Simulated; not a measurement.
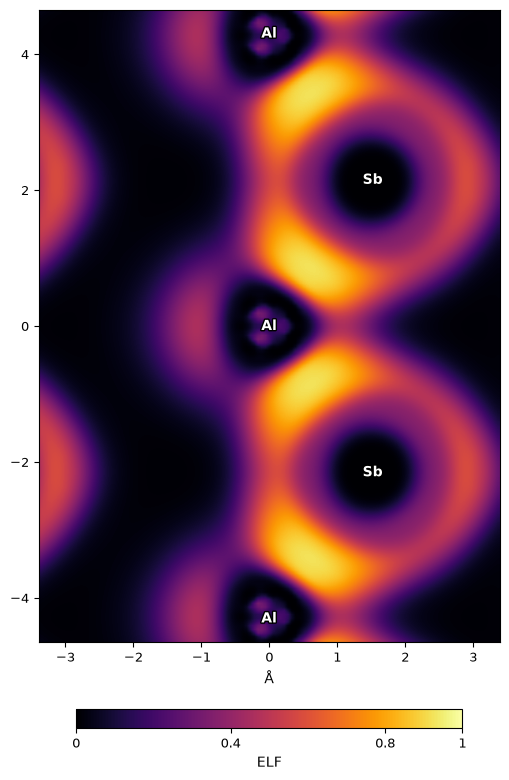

Figure. AlSb. ELF on the (101) plane of the conventional cell.

Space group F-43m; computed pressure about 3 GPa in this cell.

Level of theory: DFT, r2SCAN, PAW with the program's default frozen-core files, scalar-relativistic.

In a PAW calculation such maps are meaningful between the atoms, not at the nuclei.

Interpret the plot.

Answer. The plane passes through Al and Sb nuclei. Al–Sb (2.63 Å): the ELF peaks at about 0.95 between the atoms (a shared electron pair).

Timing: the run behind this (2 atoms in its input) took 11 s of wall time on one thread of Arm Neoverse V1, with a peak memory of 0.48 GiB. The host was shared with other jobs. The program was a development build.
